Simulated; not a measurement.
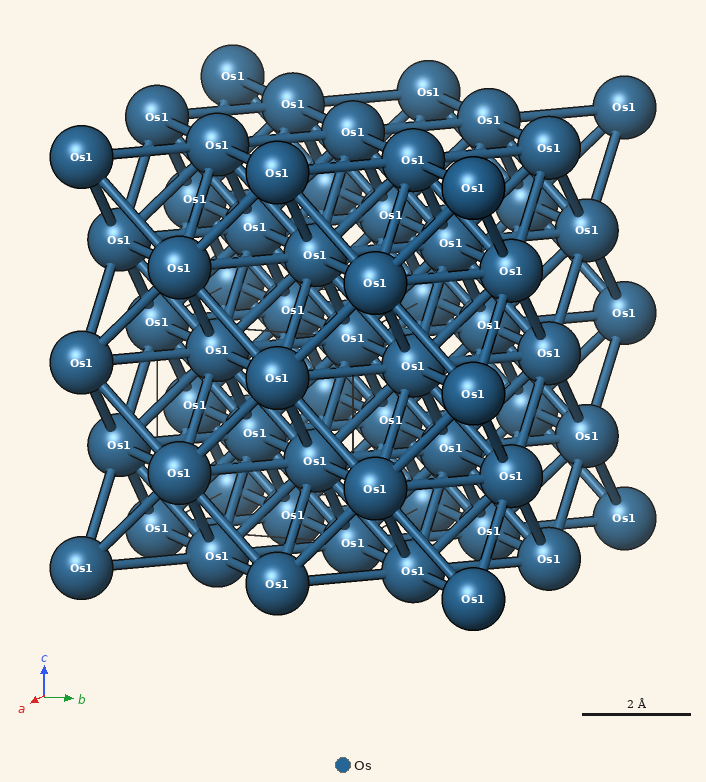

**Figure 1.** The structure (ball-and-stick view of the cell 4 times as large as that of the calculation, set on its symmetry axes, repeated 2 × 2 × 2, seen slightly off an axis; atoms are numbered from 1 in the order of the input). An atom can appear more than once, as a periodic image.

# Os: a changed input and its effect

System: Os (Fm-3m, 1 atom in the cell).
Method of the first run: DFT r2SCAN, scalar-relativistic, plane waves, PAW, no spin polarisation.

The structure derives from an entry of the Crystallography Open Database. Text and figures count atoms from 1; the logs count them from 0 in places.

**The input, the first run**
```yaml
crystal:
  lattice:
    - [0.0, 1.945, 1.945]
    - [1.945, 0.0, 1.945]
    - [1.945, 1.945, 0.0]
  atoms:
    - { symbol: Os, position: [0.0, 0.0, 0.0] }
basis:
  ecutwfc: 500
kpoints:
  mp_grid: { grid: [24, 24, 24] }
hamiltonian:
  xc: r2scan
scf:
  occupations: { method: gaussian, width: 0.15 }
output:
  forces: true
  stress: true
  eigenvalues: true
```

Launched with:
```bash
dft run input.yaml --threads 1 --pin off --max-ram 2560MiB --backend cpu --events-out ev --progress --plain --runs-dir out
```

Hardware: 1 thread of Arm Neoverse V1, 24 GiB of memory available, shared host.

**Output, shortened to warnings, some set-up lines, iterations and results (the first run)**
```
Basis set: ecut = 500 eV, 339 PW (Γ), exchange–correlation on 96×96×96 points (64 copies of the dense FFT grid, shifted against one another)
Symmetry: 48 space group operations
k-points: 413 of 13824
Initial density: superposition of atomic densities (neutral atoms: chi_scale 0, normalization atom), corrected by the library's trained network
[...]
SCF iter   1: F=—  HF=-11397.429598 eV  |F-HF|=—  |Δ(HF+E_count)|=         —  Δρ=9.21e-3  dr2=4.33e-3  dr2_τ=1.65e-2  ethr=1.77e-3  ⟨swp⟩=5.0  Hψ=26105  notcnv=0
SCF iter   2: F=—  HF=-11397.445531 eV  |F-HF|=—  |Δ(HF+E_count)|=   1.59e-2  Δρ=4.06e-3  dr2=4.55e-4  dr2_τ=2.91e-4  ethr=2.71e-5  ⟨swp⟩=2.0  Hψ=10088  notcnv=0
SCF iter   3: F=—  HF=-11397.446093 eV  |F-HF|=—  |Δ(HF+E_count)|=   5.62e-4  Δρ=1.26e-3  dr2=4.02e-5  dr2_τ=2.79e-5  ethr=2.84e-6  ⟨swp⟩=2.4  Hψ=6294  notcnv=0
SCF iter   4: F=—  HF=-11397.446161 eV  |F-HF|=—  |Δ(HF+E_count)|=   6.82e-5  Δρ=1.08e-4  dr2=7.29e-7  dr2_τ=7.33e-8  ethr=2.51e-7  ⟨swp⟩=2.0  Hψ=6603  notcnv=0
SCF iter   5: F=—  HF=-11397.446164 eV  |F-HF|=—  |Δ(HF+E_count)|=   2.53e-6  Δρ=2.88e-5  dr2=1.13e-7  dr2_τ=1.94e-8  ethr=4.55e-9  ⟨swp⟩=2.0  Hψ=7841  notcnv=0
SCF iter   6: F=-11397.446164 eV  HF=-11397.446164 eV  |F-HF|=1.46e-11  |Δ(HF+E_count)|=   2.33e-8  Δρ=3.64e-6  dr2=1.35e-9  dr2_τ=8.38e-11  ethr=6.25e-10  ⟨swp⟩=5.2  …
SCF 1 converged in 6 iterations: F = -11397.446164 eV  dr2 = 1.35e-9
SCF converged after 6 iterations
Free energy (F): -11397.446164 eV
Harris-Foulkes:  -11397.446164 eV  (|F-HF|=1.46e-11)
Internal energy: -11397.435040 eV  (E = F + TS)
E sigma→0 (E₀):  -11397.440602 eV
Entropy (-TS):   -0.011124 eV (-11.124 meV/atom)
Fermi energy:    24.150368 eV
--- Per-component energies (eV) ---
  E_band       = -103.674249
  E_kinetic    = 561.061952
  E_local      = -834.186273  (includes V_loc(G=0)·N_el)
  E_nonlocal   = -1.747740
  E_hartree    = 341.098899
  E_xc         = -252.152909
  E_vxc        = -313.041401  (∫ρ·V_xc dr)
  E_paw        = -9038.730570  (= ΣΔE_a)
  E_vpaw       = -216.280864  (= ΣTr[D̂ρ^β])
  E_aug_tail   = -0.000142  (compensation charges beyond the density's cutoff)
  E_vtau       = 18.323616  (kinetic-family band-sum trace: ∫τ·v_τ [+ j·A + Jᵃ·Aᵃ] dr)
  E_ewald      = -2172.393244
  E_core_change = -0.385013  (= ΣΔE_core)
  E_smearing   = -0.011124  (= −TS)
  E_closure    = 0.000000  (closes the sum)
  Σ components = -11397.446164   (vs F -11397.446164, Δ=0.00e0)
--- Forces (eV/Å), atoms counted from 1 ---
  atom   1  Os    -0.00000000     0.00000000    -0.00000000
  max |Σ_I F_I| component: 6.57e-32 eV/Å
--- Stress (GPa, compression-positive) ---
      -16.895853      -0.000000      -0.000000
        0.000000     -16.895853      -0.000000
        0.000000      -0.000000     -16.895853
  P = ⅓ Tr σ = -16.8959 GPa (-168.959 kbar)
```

For the second run the input was changed thus:
```diff
-  mp_grid: { grid: [24, 24, 24] }
+  mp_grid: { grid: [20, 20, 20] }
+  write_density: true
+  write_potential: true
+  elf: true
+  volumetric_format: npy
```

How does the second run compare with the first run?

The free energy of the second run is 0.8 meV per atom higher, which measures how much it depends on this numerical setting. The number of SCF iterations is the same. The irreducible k-points go from 413 to 256.

**Output, shortened to warnings, some set-up lines, iterations and results (the second run)**
```
Basis set: ecut = 500 eV, 339 PW (Γ), exchange–correlation on 96×96×96 points (64 copies of the dense FFT grid, shifted against one another)
Symmetry: 48 space group operations
k-points: 256 of 8000
Initial density: superposition of atomic densities (neutral atoms: chi_scale 0, normalization atom), corrected by the library's trained network
[...]
SCF iter   1: F=—  HF=-11397.428812 eV  |F-HF|=—  |Δ(HF+E_count)|=         —  Δρ=9.15e-3  dr2=4.48e-3  dr2_τ=1.68e-2  ethr=1.77e-3  ⟨swp⟩=5.0  Hψ=16180  notcnv=0
SCF iter   2: F=—  HF=-11397.444752 eV  |F-HF|=—  |Δ(HF+E_count)|=   1.59e-2  Δρ=4.00e-3  dr2=4.32e-4  dr2_τ=3.02e-4  ethr=2.80e-5  ⟨swp⟩=2.0  Hψ=6256  notcnv=0
SCF iter   3: F=—  HF=-11397.445306 eV  |F-HF|=—  |Δ(HF+E_count)|=   5.54e-4  Δρ=1.27e-3  dr2=4.02e-5  dr2_τ=2.74e-5  ethr=2.70e-6  ⟨swp⟩=2.3  Hψ=3884  notcnv=0
SCF iter   4: F=—  HF=-11397.445377 eV  |F-HF|=—  |Δ(HF+E_count)|=   7.18e-5  Δρ=9.80e-5  dr2=6.07e-7  dr2_τ=6.77e-8  ethr=2.51e-7  ⟨swp⟩=2.0  Hψ=4114  notcnv=0
SCF iter   5: F=-11397.445379 eV  HF=-11397.445380 eV  |F-HF|=4.60e-8  |Δ(HF+E_count)|=   2.18e-6  Δρ=2.43e-5  dr2=7.46e-8  dr2_τ=1.36e-8  ethr=3.79e-9  ⟨swp⟩=2.0  Hψ=4859  …
SCF iter   6: F=-11397.445380 eV  HF=-11397.445380 eV  |F-HF|=1.08e-9  |Δ(HF+E_count)|=   2.02e-8  Δρ=3.27e-6  dr2=8.54e-10  dr2_τ=5.83e-11  ethr=4.67e-10  ⟨swp⟩=5.6  …
SCF 1 converged in 6 iterations: F = -11397.445380 eV  dr2 = 8.54e-10
SCF converged after 6 iterations
Free energy (F): -11397.445380 eV
Harris-Foulkes:  -11397.445380 eV  (|F-HF|=1.08e-9)
Internal energy: -11397.433774 eV  (E = F + TS)
E sigma→0 (E₀):  -11397.439577 eV
Entropy (-TS):   -0.011606 eV (-11.606 meV/atom)
Fermi energy:    24.187048 eV
--- Per-component energies (eV) ---
  E_band       = -103.629226
  E_kinetic    = 561.098808
  E_local      = -834.265649  (includes V_loc(G=0)·N_el)
  E_nonlocal   = -1.741431
  E_hartree    = 341.146571
  E_xc         = -252.157510
  E_vxc        = -313.049037  (∫ρ·V_xc dr)
  E_paw        = -9038.736163  (= ΣΔE_a)
  E_vpaw       = -216.289432  (= ΣTr[D̂ρ^β])
  E_aug_tail   = -0.000142  (compensation charges beyond the density's cutoff)
  E_vtau       = 18.325271  (kinetic-family band-sum trace: ∫τ·v_τ [+ j·A + Jᵃ·Aᵃ] dr)
  E_ewald      = -2172.393244
  E_core_change = -0.385013  (= ΣΔE_core)
  E_smearing   = -0.011606  (= −TS)
  E_closure    = 0.000000  (closes the sum)
  Σ components = -11397.445380   (vs F -11397.445380, Δ=0.00e0)
--- Forces (eV/Å), atoms counted from 1 ---
  atom   1  Os    -0.00000000    -0.00000000    -0.00000000
  max |Σ_I F_I| component: 6.57e-32 eV/Å
--- Stress (GPa, compression-positive) ---
      -16.893311       0.000000       0.000000
        0.000000     -16.893311      -0.000000
       -0.000000      -0.000000     -16.893311
  P = ⅓ Tr σ = -16.8933 GPa (-168.933 kbar)
```

**The two runs side by side**

```tsv
quantity	the first run	the second run
outcome	converged	converged
free energy per atom (eV)	−11397.4462	−11397.4454
energy per atom, smearing taken to zero (eV)	−11397.4406	−11397.4396
gap on the mesh (eV)	0.00	0.00
pressure (GPa)	−16.90	−16.89
largest force (eV/Å)	0.000	0.000
SCF iterations	6	6
irreducible k-points	413	256
plane waves at Γ	339	339
wall time (shared host)	11 s	8.1 s
```

For both runs: Spin–orbit coupling is left out, which matters for Os. The cell is under a tension of 16.9 GPa at this level, so it is not at its volume of zero pressure.
